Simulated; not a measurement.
## Two runs on Hf$_{2}$Si

System: Hf$_{2}$Si (6 atoms in the cell).
Method of run A: DFT PBE, scalar-relativistic, plane waves, PAW, no spin polarisation.

The structure derives from a Materials Project entry. Text and figures count atoms from 1; the logs count them from 0 in places.

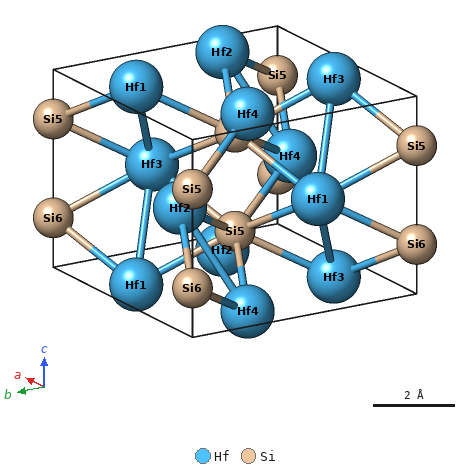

**Figure 1.** The structure (ball-and-stick view of the cell 2 times as large as that of the calculation, set on its symmetry axes, seen at an oblique angle; atoms are numbered from 1 in the order of the input).

**Input file, run A**
```yaml
crystal:
  lattice:
    - [-3.2918787595, 3.2918787595, 2.5965750962]
    - [3.2918787595, -3.2918787595, 2.5965750962]
    - [3.2918787595, 3.2918787595, -2.5965750962]
  atoms:
    - { symbol: Hf, position: [0.843102642, 0.656897358, 0.5] }
    - { symbol: Hf, position: [0.343102642, 0.843102642, 0.1862052839] }
    - { symbol: Hf, position: [0.156897358, 0.343102642, 0.5] }
    - { symbol: Hf, position: [0.656897358, 0.156897358, 0.8137947161] }
    - { symbol: Si, position: [0.75, 0.75, 0.0] }
    - { symbol: Si, position: [0.25, 0.25, 0.0] }
basis:
  ecutwfc: 420
kpoints:
  mp_grid: { grid: [10, 10, 10] }
  band_path:
    path:
      - [[0.0, 0.0, 0.0], [0.0, 0.0, 0.5], [-0.5, 0.5, 0.5], [0.0, 0.0, 0.0], [0.40554431, 0.40554431, -0.40554431]]
      - [[-0.40554431, 0.59445569, 0.40554431], [-0.5, 0.5, 0.5]]
      - [[0.0, 0.0, 0.5], [0.25, 0.25, 0.25], [0.0, 0.5, 0.0], [0.0, 0.0, 0.0]]
    npoints: 14
hamiltonian:
  xc: pbe
scf:
  occupations: { method: gaussian, width: 0.1 }
  n_extra_bands: 15
output:
  forces: true
  stress: true
  eigenvalues: true
  populations: true
  dos: { projected: true, de: 0.02, nscf_kmesh: { grid: [15, 15, 15] } }
  bader: true
  write_density: true
  write_potential: true
  elf: true
  volumetric_format: npy
```

Launched with:
```bash
dft run input.yaml --threads 1 --pin off --max-ram 2560MiB --backend cpu --events-out ev --progress --plain --runs-dir out
```

Hardware: 1 thread of AMD EPYC (Zen 3), 32 GiB of memory available, shared host.

**Output, shortened to warnings, some set-up lines, iterations and results (run A)**
```
Basis set: ecut = 420 eV, 2161 PW (Γ), exchange–correlation on 72×72×72 points (8 copies of the dense FFT grid, shifted against one another)
Symmetry: 16 space group operations
k-points: 102 of 1000
Initial density: superposition of atomic densities (neutral atoms: chi_scale 0, normalization atom), corrected by the library's trained network
[...]
SCF iter   1: F=—  HF=-64161.517144 eV  |F-HF|=—  |Δ(HF+E_count)|=         —  Δρ=4.34e-3  dr2=4.06e-2  ethr=1.77e-3  ⟨swp⟩=5.2  Hψ=24264  notcnv=0  defer=65
SCF iter   2: F=—  HF=-64161.512104 eV  |F-HF|=—  |Δ(HF+E_count)|=   5.04e-3  Δρ=2.64e-3  dr2=1.77e-2  ethr=3.63e-5  ⟨swp⟩=1.9  Hψ=8630  notcnv=0  defer=118
SCF iter   3: F=—  HF=-64161.508257 eV  |F-HF|=—  |Δ(HF+E_count)|=   3.85e-3  Δρ=4.28e-4  dr2=1.78e-4  ethr=1.58e-5  ⟨swp⟩=2.0  Hψ=7599  notcnv=0  defer=118
SCF iter   4: F=—  HF=-64161.508222 eV  |F-HF|=—  |Δ(HF+E_count)|=   3.46e-5  Δρ=2.83e-4  dr2=8.28e-5  ethr=1.59e-7  ⟨swp⟩=2.2  Hψ=12161  notcnv=0  defer=118
SCF iter   5: F=—  HF=-64161.508132 eV  |F-HF|=—  |Δ(HF+E_count)|=   8.97e-5  Δρ=1.12e-4  dr2=1.69e-5  ethr=7.39e-8  ⟨swp⟩=2.0  Hψ=11947  notcnv=0  defer=118
SCF iter   6: F=—  HF=-64161.508133 eV  |F-HF|=—  |Δ(HF+E_count)|=   5.50e-7  Δρ=2.40e-5  dr2=7.96e-7  ethr=1.51e-8  ⟨swp⟩=2.1  Hψ=11333  notcnv=0  defer=118
SCF iter   7: F=-64161.508132 eV  HF=-64161.508132 eV  |F-HF|=4.76e-8  |Δ(HF+E_count)|=   3.42e-7  Δρ=5.02e-6  dr2=2.72e-8  ethr=8.93e-11  ⟨swp⟩=15.4  Hψ=68981  notcnv=0
SCF 1 converged in 7 iterations: F = -64161.508132 eV  dr2 = 2.72e-8
NSCF: frozen V_eff on 115 k-points
NSCF: frozen V_eff on 288 k-points
SCF converged after 7 iterations
Free energy (F): -64161.508132 eV
Harris-Foulkes:  -64161.508132 eV  (|F-HF|=4.76e-8)
Internal energy: -64161.496274 eV  (E = F + TS)
E sigma→0 (E₀):  -64161.502203 eV
Entropy (-TS):   -0.011859 eV (-1.976 meV/atom)
Fermi energy:    18.069765 eV
--- Per-component energies (eV) ---
  E_band       = 98.372067
  E_kinetic    = 1777.725477
  E_local      = -22259.373223  (includes V_loc(G=0)·N_el)
  E_nonlocal   = -4926.432272
  E_hartree    = 10490.040388
  E_xc         = -1313.320605
  E_vxc        = -1162.141684  (∫ρ·V_xc dr)
  E_paw        = -28734.889519  (= ΣΔE_a)
  E_vpaw       = 5688.512010  (= ΣTr[D̂ρ^β])
  E_aug_tail   = 0.000007  (compensation charges beyond the density's cutoff)
  E_ewald      = -19195.246526
  E_smearing   = -0.011859  (= −TS)
  E_closure    = -0.000000  (closes the sum)
  Σ components = -64161.508132   (vs F -64161.508132, Δ=0.00e0)
--- Forces (eV/Å), atoms counted from 1 ---
  atom   1  Hf    -0.00003856     0.00003856    -0.00000000
  atom   2  Hf     0.00003856     0.00003856     0.00000000
  atom   3  Hf     0.00003856    -0.00003856    -0.00000000
  atom   4  Hf    -0.00003856    -0.00003856     0.00000000
  atom   5  Si     0.00000000    -0.00000000     0.00000000
  atom   6  Si     0.00000000     0.00000000     0.00000000
  max |Σ_I F_I| component: 6.25e-17 eV/Å
--- Stress (GPa, compression-positive) ---
       -0.005867       0.000000       0.000000
        0.000000      -0.005867      -0.000000
        0.000000      -0.000000       0.006800
  P = ⅓ Tr σ = -0.0016 GPa (-0.016 kbar)
--- Löwdin populations: 6 sites ---
  site symbol       q [e]
     0     Hf     25.7818
     1     Hf     25.7818
     2     Hf     25.7818
     3     Hf     25.7818
     4     Si      4.2475
     5     Si      4.2475
  spilling = 0.003374 (of n_electrons = 112.000000)
--- Bader charges: 6 sites ---
  site symbol  charge [e]  shift [e]
     0     Hf      0.7607     0.0000
     1     Hf      0.7608     0.0000
     2     Hf      0.7607     0.0000
     3     Hf      0.7608     0.0000
     4     Si     -1.5214     0.0001
     5     Si     -1.5217     0.0001
  estimated error of the sums over rays = 5.2e-4 e
```

For run B the input was changed thus:
```diff
-  xc: pbe
+  xc: lda
```

Predict how the results change.

The total energies belong to different methods, so their difference says nothing on which is more stable or more accurate. The pressure goes from 0.00 to −8.19 GPa. The functional changes from PBE to LDA. Along LDA, PBEsol, PBE and RPBE the binding weakens and the preferred volume grows, so the same cell is under more pressure with the later ones. The number of SCF iterations is the same.

**Output, shortened to warnings, some set-up lines, iterations and results (run B)**
```
Basis set: ecut = 420 eV, 2161 PW (Γ)
Symmetry: 16 space group operations
k-points: 102 of 1000
Initial density: superposition of atomic densities (neutral atoms: chi_scale 0, normalization atom), corrected by the library's trained network
[...]
SCF iter   1: F=—  HF=-63129.315903 eV  |F-HF|=—  |Δ(HF+E_count)|=         —  Δρ=5.84e-3  dr2=2.95e-2  ethr=1.77e-3  ⟨swp⟩=5.2  Hψ=24211  notcnv=0  defer=97
SCF iter   2: F=—  HF=-63129.312063 eV  |F-HF|=—  |Δ(HF+E_count)|=   3.84e-3  Δρ=3.52e-3  dr2=1.31e-2  ethr=2.63e-5  ⟨swp⟩=3.0  Hψ=11896  notcnv=0  defer=143
SCF iter   3: F=—  HF=-63129.310761 eV  |F-HF|=—  |Δ(HF+E_count)|=   1.30e-3  Δρ=1.11e-3  dr2=1.60e-3  ethr=1.17e-5  ⟨swp⟩=2.0  Hψ=10419  notcnv=0  defer=143
SCF iter   4: F=—  HF=-63129.309184 eV  |F-HF|=—  |Δ(HF+E_count)|=   1.58e-3  Δρ=4.49e-4  dr2=1.79e-4  ethr=1.43e-6  ⟨swp⟩=2.0  Hψ=12087  notcnv=0  defer=143
SCF iter   5: F=—  HF=-63129.309106 eV  |F-HF|=—  |Δ(HF+E_count)|=   7.80e-5  Δρ=8.44e-5  dr2=1.24e-5  ethr=1.60e-7  ⟨swp⟩=2.0  Hψ=11620  notcnv=0  defer=143
SCF iter   6: F=—  HF=-63129.309101 eV  |F-HF|=—  |Δ(HF+E_count)|=   5.04e-6  Δρ=2.88e-5  dr2=1.00e-6  ethr=1.10e-8  ⟨swp⟩=2.1  Hψ=12027  notcnv=0  defer=143
SCF iter   7: F=-63129.309100 eV  HF=-63129.309100 eV  |F-HF|=3.76e-8  |Δ(HF+E_count)|=   3.26e-7  Δρ=5.87e-6  dr2=6.33e-8  ethr=8.93e-11  ⟨swp⟩=13.6  Hψ=59878  notcnv=0
SCF 1 converged in 7 iterations: F = -63129.309100 eV  dr2 = 6.33e-8
NSCF: frozen V_eff on 115 k-points
NSCF: frozen V_eff on 288 k-points
SCF converged after 7 iterations
Free energy (F): -63129.309100 eV
Harris-Foulkes:  -63129.309100 eV  (|F-HF|=3.76e-8)
Internal energy: -63129.297049 eV  (E = F + TS)
E sigma→0 (E₀):  -63129.303075 eV
Entropy (-TS):   -0.012051 eV (-2.009 meV/atom)
Fermi energy:    17.743237 eV
--- Per-component energies (eV) ---
  E_band       = 61.286554
  E_kinetic    = 1779.620722
  E_local      = -22326.820906  (includes V_loc(G=0)·N_el)
  E_nonlocal   = -4878.789629
  E_hartree    = 10497.224054
  E_xc         = -1301.845884
  E_vxc        = -1163.353417  (∫ρ·V_xc dr)
  E_paw        = -27713.436518  (= ΣΔE_a)
  E_vpaw       = 5656.168209  (= ΣTr[D̂ρ^β])
  E_aug_tail   = 0.000005  (compensation charges beyond the density's cutoff)
  E_ewald      = -19195.246526
  E_core_change = 9.997632  (= ΣΔE_core)
  E_smearing   = -0.012051  (= −TS)
  E_closure    = 0.000000  (closes the sum)
  Σ components = -63129.309100   (vs F -63129.309100, Δ=0.00e0)
--- Forces (eV/Å), atoms counted from 1 ---
  atom   1  Hf    -0.01346104     0.01346104     0.00000000
  atom   2  Hf     0.01346104     0.01346104     0.00000000
  atom   3  Hf     0.01346104    -0.01346104     0.00000000
  atom   4  Hf    -0.01346104    -0.01346104     0.00000000
  atom   5  Si     0.00000000    -0.00000000     0.00000000
  atom   6  Si    -0.00000000     0.00000000     0.00000000
  max |Σ_I F_I| component: 2.08e-17 eV/Å
--- Stress (GPa, compression-positive) ---
       -8.344671      -0.000000      -0.000000
       -0.000000      -8.344671      -0.000000
        0.000000       0.000000      -7.888461
  P = ⅓ Tr σ = -8.1926 GPa (-81.926 kbar)
--- Löwdin populations: 6 sites ---
  site symbol       q [e]
     0     Hf     25.8029
     1     Hf     25.8029
     2     Hf     25.8029
     3     Hf     25.8029
     4     Si      4.2216
     5     Si      4.2216
  spilling = 0.003082 (of n_electrons = 112.000000)
--- Bader charges: 6 sites ---
  site symbol  charge [e]  shift [e]
     0     Hf      0.6849     0.0000
     1     Hf      0.6849     0.0000
     2     Hf      0.6849     0.0000
     3     Hf      0.6849     0.0000
     4     Si     -1.3698     0.0000
     5     Si     -1.3699     0.0000
  estimated error of the sums over rays = 5.3e-4 e
```

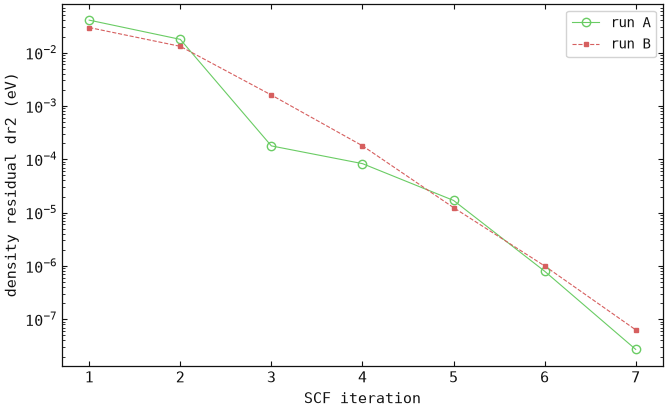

**Figure 2.** Convergence of the two runs: density residual dr2 against the SCF iteration. Run A takes 7 iterations in all, and run B takes 7.

**The two runs side by side**

```tsv
quantity	run A	run B
outcome	converged	converged
free energy per atom (eV)	−10693.5847	−10521.5515
energy per atom, smearing taken to zero (eV)	−10693.5837	−10521.5505
gap on the mesh (eV)	0.00	0.00
pressure (GPa)	0.00	−8.19
largest force (eV/Å)	0.000	0.019
SCF iterations	7	7
irreducible k-points	102	102
plane waves at Γ	2161	2161
wall time (shared host)	2.6 min	2.4 min
```

For both runs: Spin–orbit coupling is left out, which matters for Hf. For run B: The cell is under a tension of 8.2 GPa at this level, so it is not at its volume of zero pressure.
